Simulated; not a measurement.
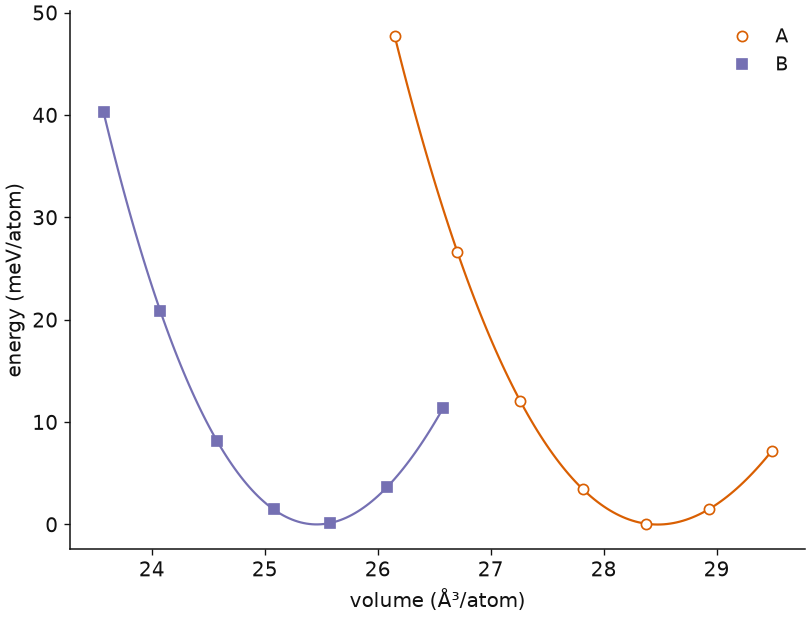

The figure compares two calculations of the energy against volume, each curve from its own zero. The first is for LaS, space group Fm-3m (No. 225).

The cell holds 2 atoms.

How it was computed, with an electronic-structure code: plane-wave DFT, no spin polarisation; energies at scaled volumes of the given cell, shape and fractions fixed, counted from the fit's minimum, third-order Birch-Murnaghan fit. Level: PBE.

- k mesh: 8×8×8
- occupations: Fermi–Dirac
- smearing width: 0.05 eV
- potentials: built-in PAW
- wave cutoff: 420 eV
- density cutoff: 1680 eV

In the second, S is replaced by Se on all its sites, which gives LaSe in the same structure.

Which of A and B is the second calculation, and what did the change do?

Answer. A. The equilibrium volume rises from 25.46 to 28.48 Å³/atom (+12 %) and the bulk modulus falls from 80.1 to 68.6 GPa (−14 %).

V0 and the bulk modulus come from third-order Birch–Murnaghan fits.

Cost: of two timed runs behind this (PBE equation of state; inputs of 2 atoms), the shorter needed 8.2 s of wall time and the longer 17 s, on one thread of Intel Xeon at 2.3 GHz. The hosts were shared with other jobs. The program was a development build.
